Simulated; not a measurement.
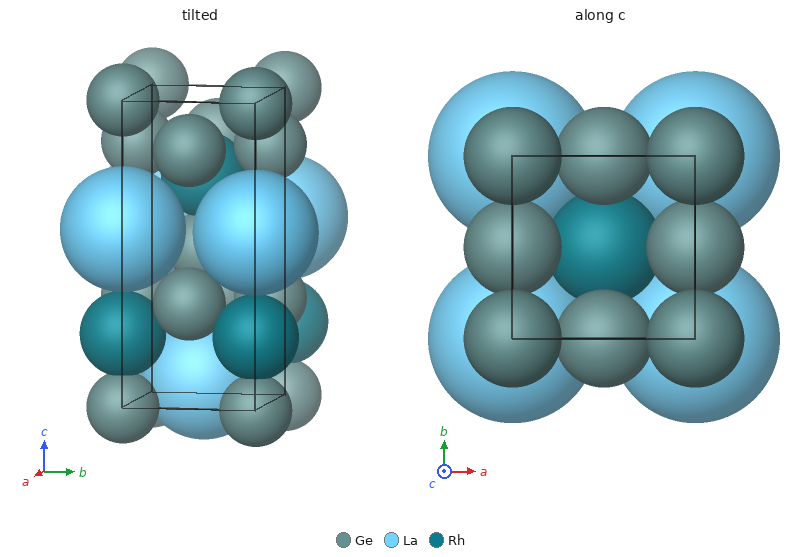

The structure above is drawn in space-filling style and viewed slightly off an axis and along the c axis. One conventional unit cell is outlined, and atoms on its boundary appear in each equivalent place.

LaGe₃Rh, space group I4mm (No. 107), a = 4.465 Å, b = 4.465 Å, c = 10.150 Å, α = 90.00°, β = 90.00°, γ = 90.00°. Provenance: a structure listed in the Materials Project. Earlier steps of the study may have refined or changed the cell and positions. An electronic-structure calculation with the program was run on it.

This one geometry was computed with an electronic-structure code (DFT, plane waves, PAW) at five levels of theory: PBEsol, r2SCAN, PBE with spin-orbit coupling, LDA and PBE.

Which level gives the highest pressure at this volume, and what does that say about its equilibrium volume?

Highest: PBE with spin-orbit coupling (0.0 GPa) and PBE (0.0 GPa), which points to the largest equilibrium volume. Lowest, with the smallest volume: LDA (-6.8 GPa). Levels within 0.5 GPa of each other can't be told apart.

How does the band gap change with the level of theory?

All levels give a metal.

Collect the results in a table.

| level | cutoff (eV) | k-mesh of the run's cell | gap (eV) | pressure (GPa) |
| --- | --- | --- | --- | --- |
| PBEsol | 420 | 10×10×10 | metal | -4.4 |
| r2SCAN | 500 | 10×10×10 | metal | -2.0 |
| PBE with spin-orbit coupling | 420 | 10×10×10 | metal | 0.0 |
| LDA | 420 | 10×10×10 | metal | -6.8 |
| PBE | 420 | 10×10×10 | metal | 0.0 |

Gaps are taken on the k-mesh or band path of each run.

Wall times with 5 atoms in the input: PBEsol single point, 29 s; LDA single point, 30 s; r2SCAN single point, 63 s; PBE single point, 2.4 min; PBE single point with spin-orbit coupling, 4.2 min. They ran on 4 threads of Arm Neoverse N1. Launch command: `dft run input.yaml --threads 4 --pin off --max-ram 7168MiB --backend cpu --events-out ev --progress --plain --runs-dir out`. The times give a sense of scale, and aren't a controlled comparison. The hosts were shared, and the program was a development build.
